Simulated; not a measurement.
The structure in question:

```
CELL_PARAMETERS angstrom
2.63335 0.00000 0.00000
0.00000 2.63335 0.00000
0.00000 0.00000 4.04796
ATOMIC_POSITIONS crystal
Al 0.00000 0.00000 0.00000
Al 0.50000 0.50000 0.50000
```

**Say what kind of structure these coordinates give.**

The element is aluminium. The structure has I4/mmm (No. 139) symmetry and a body-centred tetragonal lattice. The cell holds two atoms. Al is surrounded by twelve Al in a cuboctahedral arrangement at 2.63 to 2.75 Å. The bonds build a three-dimensional framework.

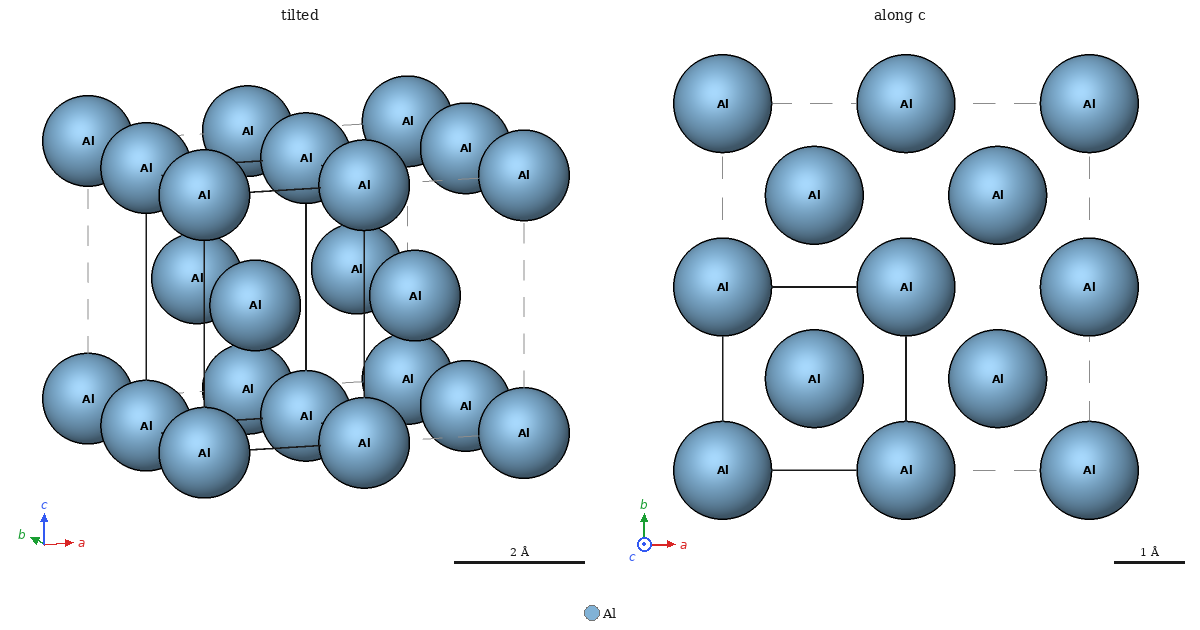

The image is a spheres-only drawing of a crystal, viewed slightly off an axis and along the c axis. The conventional unit cell (solid box) is repeated to 2×2×1 cells. Colours: aluminium light blue.

The structure comes from a structure as deposited in the Crystallography Open Database. The cell was then strained or its atoms displaced on purpose. It went into a calculation with the program.

At this level of theory the cell isn't at rest (compressed, at 17 GPa), so its distances can differ from those at equilibrium, the more so the softer the solid.

The PBEsol single point behind this took 5.9 s of wall time on one thread of Arm Neoverse N1, with a peak memory of 0.33 GiB. Launch command: `dft run input.yaml --threads 1 --pin off --max-ram 2560MiB --backend cpu --events-out ev --progress --plain --runs-dir out`. The host was shared, and the program was a development build.
